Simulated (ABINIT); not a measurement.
YbSi₂: phonon calculation (part 3 of 4)

YbSi₂ (P6/mmm, 3 atoms in the cell); Kohn-Sham DFT of a periodic cell, LDA, DFT+U, JTH PAW LDA v2.0, spin-polarised (ABINIT 10.8.3); cutoff 544.23 eV, 2×2×2 k-mesh, fermi-dirac of 0.05 eV, collinear spins. The structure derives from an entry of the Crystallography Open Database. Some settings of this run were made unusual or wrong on purpose.

Geometry of the input (Å; fractional positions):
```
3.7710  0.0000  0.0000
-1.8855  3.2658  0.0000
0.0000  0.0000  4.0980
Yb 0.0000  0.0000  0.0000
Si 0.6667  0.3333  0.5000
Si 0.3333  0.6667  0.5000
```

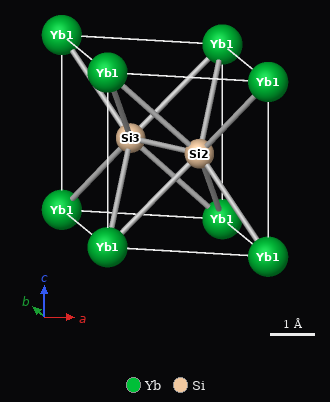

*The structure as given in the input (ball-and-stick view of the cell of the calculation, seen slightly off an axis; atoms are numbered from 1 in the order of the input). An atom can appear more than once, as a periodic image.*

Output, continued:
```
 ----iterations are completed or convergence reached----

 Mean square residual over all n,k,spin=   11.766E-13; max=  37.997E-12

 2DEtotal=    0.2571478104E+01 Ha. Also 2DEtotal=    0.699734839171E+02 eV
    (2DErelax=    2.5638714670E+02 Ha. 2DEnonrelax=   -2.5381566859E+02 Ha)
    (  non-var. 2DEtotal :    2.5715607784E+00 Ha)

--------------------------------------------------------------------------------
 Perturbation wavevector (in red.coord.)   0.000000  0.000000  0.000000
 Perturbation : displacement of atom   1   along direction   3
 Found    12 symmetries that leave the perturbation invariant.
 symkpt : the number of k-points, thanks to the symmetries,
 is reduced to     4 .

--------------------------------------------------------------------------------

--------------------------------------------------------------------------------

 dfpt_looppert : total number of electrons, from k and k+q
  fully or partially occupied states are    3.200000E+01 and    3.200000E+01.
 Initialisation of the first-order wave-functions :
  ireadwf=   0

--- !BeginCycle
iteration_state: {dtset: 2, }
solver: {iscf: 7, nstep: 75, nline: 4, wfoptalg: 10, }
tolerances: {tolvrs: 1.00E-08, }
...

     iter   2DEtotal(Ha)        deltaE(Ha) residm    vres2    difmagsph maxmagsph
-ETOT  1   23537.180299920      2.386E+04 1.992E+01 2.096E+08 1.114E-05 1.114E-05
 ETOT  2   1959.4702828623     -2.158E+04 5.407E+01 7.842E+06 1.111E-03 1.122E-03
 ETOT  3   128.98397907797     -1.830E+03 9.870E+00 1.156E+06 7.921E-03 6.799E-03
 ETOT  4   10.156336036143     -1.188E+02 4.691E-01 2.387E+04 2.824E-03 6.348E-03
 ETOT  5   160.78712706424      1.506E+02 8.291E-02 4.484E+05 2.625E-03 3.722E-03
 ETOT  6   5.0868075540714     -1.557E+02 1.639E-02 1.225E+03 7.280E-04 2.994E-03
 ETOT  7   4.8603442176575     -2.265E-01 8.701E-04 1.138E+02 8.421E-04 2.152E-03
 ETOT  8   4.8310237183307     -2.932E-02 1.243E-04 3.180E+00 2.732E-04 1.879E-03
 ETOT  9   4.8299510019035     -1.073E-03 4.582E-05 4.311E-01 1.697E-04 1.709E-03
 ETOT 10   4.8301240755247      1.731E-04 1.469E-05 1.066E+00 1.658E-04 1.543E-03
 ETOT 11   4.8297156795154     -4.084E-04 8.246E-06 9.957E-03 1.928E-04 1.351E-03
 ETOT 12   4.8297067576734     -8.922E-06 4.304E-06 3.829E-02 8.372E-05 1.267E-03
 ETOT 13   4.8297020975408     -4.660E-06 2.097E-06 4.295E-02 2.050E-04 1.062E-03
 ETOT 14   4.8296861195788     -1.598E-05 1.465E-06 6.243E-03 6.423E-05 9.976E-04
 ETOT 15   4.8296819151594     -4.204E-06 5.458E-07 2.128E-04 1.027E-04 8.950E-04
 ETOT 16   4.8296810979630     -8.172E-07 3.427E-07 6.275E-04 8.213E-05 8.128E-04
 ETOT 17   4.8296803462220     -7.517E-07 1.508E-07 2.019E-05 6.871E-05 7.441E-04
 ETOT 18   4.8296800942319     -2.520E-07 7.736E-08 3.005E-05 8.161E-05 6.625E-04
 ETOT 19   4.8296799458024     -1.484E-07 4.125E-08 8.093E-07 3.501E-05 6.275E-04
 ETOT 20   4.8296798756503     -7.015E-08 2.585E-08 1.318E-05 1.264E-04 5.011E-04
 ETOT 21   4.8296798316371     -4.401E-08 1.160E-08 3.887E-06 2.250E-05 4.786E-04
 ETOT 22   4.8296798075819     -2.406E-08 1.124E-08 2.195E-06 1.212E-04 3.574E-04
 ETOT 23   4.8296797938385     -1.374E-08 4.815E-09 3.492E-07 1.706E-05 3.404E-04
 ETOT 24   4.8296797880050     -5.833E-09 4.879E-09 8.647E-06 3.820E-04 4.163E-05
 ETOT 25   4.8296797811374     -6.868E-09 2.348E-09 5.425E-07 8.194E-05 4.031E-05
 ETOT 26   4.8296797788910     -2.246E-09 2.100E-09 1.352E-07 6.954E-05 2.923E-05
 ETOT 27   4.8296797777332     -1.157E-09 8.985E-10 2.462E-07 3.120E-06 2.611E-05
 ETOT 28   4.8296797768246     -9.090E-10 9.102E-10 3.021E-08 7.155E-07 2.668E-05
 ETOT 29   4.8296797763644     -4.597E-10 3.885E-10 8.084E-08 1.095E-06 2.620E-05
 ETOT 30   4.8296797765790      2.146E-10 3.948E-10 7.228E-08 2.714E-06 2.891E-05
 ETOT 31   4.8296797763335     -2.456E-10 1.679E-10 2.388E-07 4.190E-06 3.310E-05
 ETOT 32   4.8296797765318      1.978E-10 1.715E-10 8.101E-08 3.689E-06 2.941E-05
 ETOT 33   4.8296797764635     -6.821E-11 7.269E-11 3.316E-08 2.414E-06 2.700E-05
 ETOT 34   4.8296797760152     -4.479E-10 7.422E-11 1.343E-08 3.749E-06 3.075E-05
 ETOT 35   4.8296797763317      3.165E-10 3.144E-11 1.225E-08 7.407E-06 3.816E-05
 ETOT 36   4.8296797762243     -1.078E-10 3.204E-11 5.778E-09 4.806E-06 3.335E-05

 At SCF step   36       vres2   =  5.78E-09 < tolvrs=  1.00E-08 =>converged.
 Integrated electronic and magnetization densities in atomic spheres:
 ------------------------------------------------------------------------------------------------------------
 Radius=ratsph(iatom), smearing ratsm=  0.0000. Diff(up-dn)=approximate z local magnetic moment.
    Atom    Radius    up_density   dn_density  Total(up+dn)  Diff(up-dn)
    1 Yb   2.50225    -0.000016     0.000017      0.000001    -0.000033
    2 Si   1.90945     0.000003    -0.000003     -0.000000     0.000006
    3 Si   1.90945     0.000003    -0.000003     -0.000000     0.000006
 ------------------------------------------------------------------------------------------------------------
  Sum:                -0.000010     0.000011      0.000001    -0.000021
 Total magnetization (from the atomic spheres):               -0.000021
 Total magnetization (exact up - dn):                          0.000012

================================================================================

 ----iterations are completed or convergence reached----

 Mean square residual over all n,k,spin=   34.107E-14; max=  32.040E-12

 2DEtotal=    0.4829679776E+01 Ha. Also 2DEtotal=    0.131422281835E+03 eV
    (2DErelax=    3.2564989657E+02 Ha. 2DEnonrelax=   -3.2082021679E+02 Ha)
    (  non-var. 2DEtotal :    4.8296347328E+00 Ha)

--------------------------------------------------------------------------------
 Perturbation wavevector (in red.coord.)   0.000000  0.000000  0.000000
 Perturbation : displacement of atom   2   along direction   1
 Found     2 symmetries that leave the perturbation invariant.
 symkpt : not enough symmetry to change the number of k points.

--------------------------------------------------------------------------------

--------------------------------------------------------------------------------

 dfpt_looppert : total number of electrons, from k and k+q
  fully or partially occupied states are    3.200000E+01 and    3.200000E+01.
 Initialisation of the first-order wave-functions :
  ireadwf=   0

--- !BeginCycle
iteration_state: {dtset: 2, }
solver: {iscf: 7, nstep: 75, nline: 4, wfoptalg: 10, }
tolerances: {tolvrs: 1.00E-08, }
...

     iter   2DEtotal(Ha)        deltaE(Ha) residm    vres2    difmagsph maxmagsph
-ETOT  1   77.234995018636      1.784E+01 7.884E-01 5.816E+05 1.449E-04 1.449E-04
 ETOT  2   5.5894558903536     -7.165E+01 1.026E-01 3.866E+03 1.868E-04 6.755E-05
 ETOT  3   5.0305622836866     -5.589E-01 1.897E-02 6.117E+02 2.051E-04 1.376E-04
 ETOT  4   5.8535374218728      8.230E-01 7.796E-03 2.617E+03 2.261E-04 8.857E-05
 ETOT  5   5.6445116664938     -2.090E-01 2.397E-03 2.025E+03 2.216E-04 1.387E-04
 ETOT  6   4.9379722907684     -7.065E-01 5.338E-04 1.394E+00 1.000E-04 5.152E-05
 ETOT  7   4.9363507204964     -1.622E-03 3.115E-04 3.386E-01 3.395E-05 7.390E-05
 ETOT  8   4.9357341903656     -6.165E-04 8.482E-05 2.558E-01 4.830E-05 2.560E-05
 ETOT  9   4.9353915212653     -3.427E-04 6.967E-05 1.551E-02 2.287E-05 3.724E-05
 ETOT 10   4.9352654113713     -1.261E-04 2.447E-05 3.294E-02 1.820E-05 1.905E-05
 ETOT 11   4.9351953323459     -7.008E-05 1.466E-05 1.667E-03 5.209E-06 1.835E-05
 ETOT 12   4.9351669271960     -2.841E-05 6.659E-06 2.001E-03 8.018E-06 1.033E-05
 ETOT 13   4.9351528175305     -1.411E-05 3.585E-06 1.531E-04 4.101E-06 8.328E-06
 ETOT 14   4.9351464013936     -6.416E-06 1.673E-06 4.126E-04 9.487E-06 3.975E-06
 ETOT 15   4.9351429115781     -3.490E-06 1.135E-06 4.312E-05 2.949E-06 5.178E-06
 ETOT 16   4.9351412452842     -1.666E-06 4.544E-07 1.174E-04 3.788E-06 7.451E-06
 ETOT 17   4.9351403793218     -8.660E-07 3.296E-07 1.097E-05 1.523E-06 8.974E-06
 ETOT 18   4.9351399669398     -4.124E-07 1.235E-07 2.260E-05 2.800E-06 1.089E-05
 ETOT 19   4.9351397472877     -2.197E-07 9.342E-08 2.844E-06 8.809E-07 1.177E-05
 ETOT 20   4.9351396402133     -1.071E-07 3.910E-08 9.727E-06 4.480E-07 1.172E-05
 ETOT 21   4.9351395881551     -5.206E-08 2.069E-08 1.023E-05 3.428E-06 1.479E-05
 ETOT 22   4.9351395515169     -3.664E-08 1.464E-08 7.549E-06 2.348E-06 1.288E-05
 ETOT 23   4.9351395350355     -1.648E-08 5.592E-09 5.787E-07 1.624E-06 1.427E-05
 ETOT 24   4.9351395260280     -9.008E-09 3.350E-09 7.298E-07 1.059E-06 1.533E-05
 ETOT 25   4.9351395220584     -3.970E-09 1.768E-09 5.415E-08 1.146E-06 1.597E-05
 ETOT 26   4.9351395193996     -2.659E-09 1.064E-09 1.454E-07 8.932E-07 1.631E-05
 ETOT 27   4.9351395182331     -1.167E-09 5.331E-10 2.825E-08 8.454E-07 1.674E-05
 ETOT 28   4.9351395167315     -1.502E-09 3.033E-10 3.990E-08 1.461E-06 1.744E-05
 ETOT 29   4.9351395158446     -8.868E-10 1.630E-10 4.313E-09 1.218E-06 1.795E-05

 At SCF step   29       vres2   =  4.31E-09 < tolvrs=  1.00E-08 =>converged.
 Integrated electronic and magnetization densities in atomic spheres:
 ------------------------------------------------------------------------------------------------------------
 Radius=ratsph(iatom), smearing ratsm=  0.0000. Diff(up-dn)=approximate z local magnetic moment.
    Atom    Radius    up_density   dn_density  Total(up+dn)  Diff(up-dn)
    1 Yb   2.50225     0.000002    -0.000003     -0.000000     0.000005
    2 Si   1.90945    -0.000008     0.000005     -0.000003    -0.000013
    3 Si   1.90945    -0.000010     0.000008     -0.000002    -0.000018
 ------------------------------------------------------------------------------------------------------------
  Sum:                -0.000016     0.000010     -0.000006    -0.000026
 Total magnetization (from the atomic spheres):               -0.000026
 Total magnetization (exact up - dn):                         -0.000120

================================================================================

 ----iterations are completed or convergence reached----

 Mean square residual over all n,k,spin=   27.701E-13; max=  16.298E-11

 2DEtotal=    0.4935139516E+01 Ha. Also 2DEtotal=    0.134291987543E+03 eV
    (2DErelax=   -5.4459485151E+01 Ha. 2DEnonrelax=    5.9394624667E+01 Ha)
    (  non-var. 2DEtotal :    4.9351237408E+00 Ha)

--------------------------------------------------------------------------------
 Perturbation wavevector (in red.coord.)   0.000000  0.000000  0.000000
 Perturbation : displacement of atom   2   along direction   3
 Found     6 symmetries that leave the perturbation invariant.
 symkpt : the number of k-points, thanks to the symmetries,
 is reduced to     4 .

--------------------------------------------------------------------------------

--------------------------------------------------------------------------------

 dfpt_looppert : total number of electrons, from k and k+q
  fully or partially occupied states are    3.200000E+01 and    3.200000E+01.
 Initialisation of the first-order wave-functions :
  ireadwf=   0

--- !BeginCycle
iteration_state: {dtset: 2, }
solver: {iscf: 7, nstep: 75, nline: 4, wfoptalg: 10, }
tolerances: {tolvrs: 1.00E-08, }
...

     iter   2DEtotal(Ha)        deltaE(Ha) residm    vres2    difmagsph maxmagsph
-ETOT  1   89.590664412127      3.109E+01 7.262E-01 1.221E+06 7.656E-08 7.656E-08
 ETOT  2   4.7083155019214     -8.488E+01 1.004E-01 2.097E+04 2.337E-08 9.993E-08
 ETOT  3   2.4240261908902     -2.284E+00 4.220E-02 6.120E+03 1.033E-07 1.414E-07
 ETOT  4   1.8483779114278     -5.756E-01 4.500E-03 6.082E+01 3.950E-07 4.020E-07
 ETOT  5   1.8355454223020     -1.283E-02 1.793E-03 4.416E+00 5.356E-06 5.337E-06
 ETOT  6   1.8323294738001     -3.216E-03 4.889E-04 5.498E-01 4.329E-06 3.980E-06
 ETOT  7   1.8316892924832     -6.402E-04 2.246E-04 1.497E+00 7.300E-06 6.152E-06
 ETOT  8   1.8308265849455     -8.627E-04 8.351E-05 6.464E-02 9.414E-06 3.261E-06
 ETOT  9   1.8306900456978     -1.365E-04 2.453E-05 3.482E-02 1.008E-05 6.816E-06
 ETOT 10   1.8306101372299     -7.991E-05 1.883E-05 3.813E-03 1.075E-05 3.938E-06
 ETOT 11   1.8305783417319     -3.180E-05 6.349E-06 7.964E-04 9.331E-06 5.394E-06
 ETOT 12   1.8305648736541     -1.347E-05 4.235E-06 2.752E-03 1.176E-06 4.573E-06
 ETOT 13   1.8305573031421     -7.571E-06 1.819E-06 1.446E-03 2.679E-06 7.253E-06
 ETOT 14   1.8305540640819     -3.239E-06 9.468E-07 1.544E-04 2.573E-06 6.444E-06
 ETOT 15   1.8305525715993     -1.492E-06 4.020E-07 2.959E-05 1.875E-07 6.303E-06
 ETOT 16   1.8305518667989     -7.048E-07 2.457E-07 5.567E-05 7.337E-07 6.634E-06
 ETOT 17   1.8305514970433     -3.698E-07 1.036E-07 2.234E-05 1.595E-06 5.040E-06
 ETOT 18   1.8305513333031     -1.637E-07 5.511E-08 1.422E-05 1.498E-06 3.541E-06
 ETOT 19   1.8305512426322     -9.067E-08 2.688E-08 1.073E-05 7.173E-07 2.824E-06
 ETOT 20   1.8305511990571     -4.358E-08 1.491E-08 5.385E-06 1.488E-07 2.880E-06
 ETOT 21   1.8305511776873     -2.137E-08 6.834E-09 9.804E-06 5.477E-07 2.332E-06
 ETOT 22   1.8305511702242     -7.463E-09 3.125E-09 2.076E-05 2.372E-06 1.399E-07
 ETOT 23   1.8305511623502     -7.874E-09 1.992E-09 1.451E-05 2.099E-07 2.452E-07
 ETOT 24   1.8305511610162     -1.334E-09 7.908E-10 1.828E-05 1.996E-06 2.241E-06
 ETOT 25   1.8305511565056     -4.511E-09 7.720E-10 1.129E-05 1.405E-06 3.646E-06
 ETOT 26   1.8305511558553     -6.503E-10 2.666E-10 1.137E-05 1.342E-06 4.988E-06
 ETOT 27   1.8305511558478     -7.560E-12 1.719E-10 1.132E-05 4.977E-06 1.340E-07
 ETOT 28   1.8305511542390     -1.609E-09 1.046E-10 4.445E-06 7.727E-06 7.715E-06
 ETOT 29   1.8305511537301     -5.089E-10 3.568E-11 2.899E-06 2.808E-06 4.907E-06
 ETOT 30   1.8305511539438      2.137E-10 4.025E-11 5.837E-06 1.547E-05 1.057E-05
 ETOT 31   1.8305511540787      1.349E-10 1.309E-11 5.099E-06 7.941E-06 2.626E-06
 ETOT 32   1.8305511537344     -3.444E-10 1.428E-11 2.105E-06 2.477E-05 2.214E-05
 ETOT 33   1.8305511536787     -5.567E-11 5.742E-12 2.677E-06 2.325E-05 1.105E-06
 ETOT 34   1.8305511538188      1.401E-10 1.989E-11 8.484E-07 7.033E-05 6.923E-05
 ETOT 35   1.8305511537814     -3.742E-11 3.192E-12 7.004E-07 2.263E-06 6.720E-05
 ETOT 36   1.8305511536010     -1.804E-10 1.661E-12 1.904E-07 1.235E-05 5.485E-05
 ETOT 37   1.8305511534506     -1.503E-10 1.072E-12 5.599E-09 1.191E-05 4.294E-05

 At SCF step   37       vres2   =  5.60E-09 < tolvrs=  1.00E-08 =>converged.
 Integrated electronic and magnetization densities in atomic spheres:
 ------------------------------------------------------------------------------------------------------------
 Radius=ratsph(iatom), smearing ratsm=  0.0000. Diff(up-dn)=approximate z local magnetic moment.
    Atom    Radius    up_density   dn_density  Total(up+dn)  Diff(up-dn)
    1 Yb   2.50225    -0.000021     0.000022      0.000000    -0.000043
    2 Si   1.90945     0.000007    -0.000007     -0.000000     0.000013
    3 Si   1.90945     0.000006    -0.000007     -0.000000     0.000013
 ------------------------------------------------------------------------------------------------------------
  Sum:                -0.000008     0.000008      0.000000    -0.000017
 Total magnetization (from the atomic spheres):               -0.000017
 Total magnetization (exact up - dn):                          0.000056

================================================================================

 ----iterations are completed or convergence reached----

 Mean square residual over all n,k,spin=   49.367E-15; max=  10.724E-13

 2DEtotal=    0.1830551153E+01 Ha. Also 2DEtotal=    0.498118344796E+02 eV
    (2DErelax=   -5.6666731382E+01 Ha. 2DEnonrelax=    5.8497282535E+01 Ha)
    (  non-var. 2DEtotal :    1.8305850684E+00 Ha)

================================================================================

 ---- first-order wavefunction calculations are completed ----

 ==> Compute Derivative Database <==
```

Time and hardware: the LDA+U phonon run behind this took 3.1 min of wall time on one thread of Intel Xeon 6975P-C (Granite Rapids). The host was shared with other jobs, which can slow a run.
